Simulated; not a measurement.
The structure in question:

```
Al O
1.0
     3.01567    0.00000    0.00000
    -1.50784    2.61165    0.00000
     0.00000    0.00000   17.32323
Al O
6 9
Direct
  0.00000 0.00000 0.19294
  0.66667 0.33333 0.02662
  0.66667 0.33333 0.52627
  0.33333 0.66667 0.35995
  0.33333 0.66667 0.85960
  0.00000 0.00000 0.69329
  0.00000 0.00000 0.02820
  0.33333 0.66667 0.24878
  0.66667 0.33333 0.13979
  0.66667 0.33333 0.36154
  0.00000 0.00000 0.58212
  0.33333 0.66667 0.47312
  0.33333 0.66667 0.69487
  0.66667 0.33333 0.91545
  0.00000 0.00000 0.80646
```

Question: Before looking at a picture, describe the arrangement of atoms.

Answer: The material is Al2O3. The structure has R3m (No. 160) symmetry and a rhombohedral (trigonal R) lattice. In the cell are 6 Al, 9 O, which makes 3 formula units. Al takes two kinds of site: 3a with six O in a distorted octahedral arrangement at 1.97 to 1.99 Å; 3a with five O in a distorted trigonal bipyramidal arrangement at 1.74 to 1.96 Å. O takes three kinds of site: 3a with three Al in a trigonal planar arrangement at 1.74 Å; 3a with four Al in a distorted tetrahedral arrangement at 1.93 to 1.99 Å; 3a with four Al in a distorted tetrahedral arrangement at 1.96 to 1.97 Å. The bonds build a three-dimensional framework.

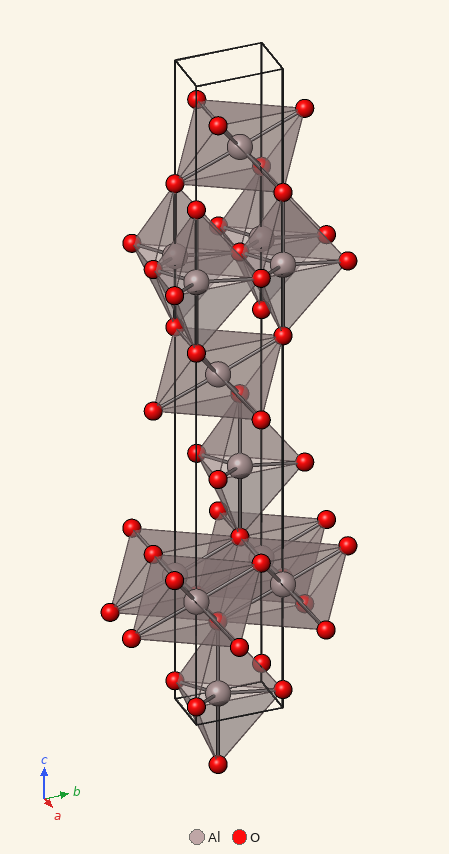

Polyhedral representation of a periodic structure, projected slightly off an axis. The edges of the conventional unit cell are marked. Some atoms of the next cells are drawn as well. Colours: aluminium light grey, oxygen red.

The cell started as a structure listed in the Materials Project. It is drawn as it came out of a relaxation with DFT PBEsol, scalar-relativistic, plane waves, PAW.

Cost: a run of the PBEsol cell relaxation behind this (5 atoms in its input) took 46 s of wall time on 4 threads of Arm Neoverse N1, with a peak memory of 0.48 GiB. The command was `dft run input.yaml --threads 4 --pin off --max-ram 9216MiB --backend cpu --events-out ev --progress --plain --runs-dir out`. The host was shared, so the time is rough. The program was a development build.
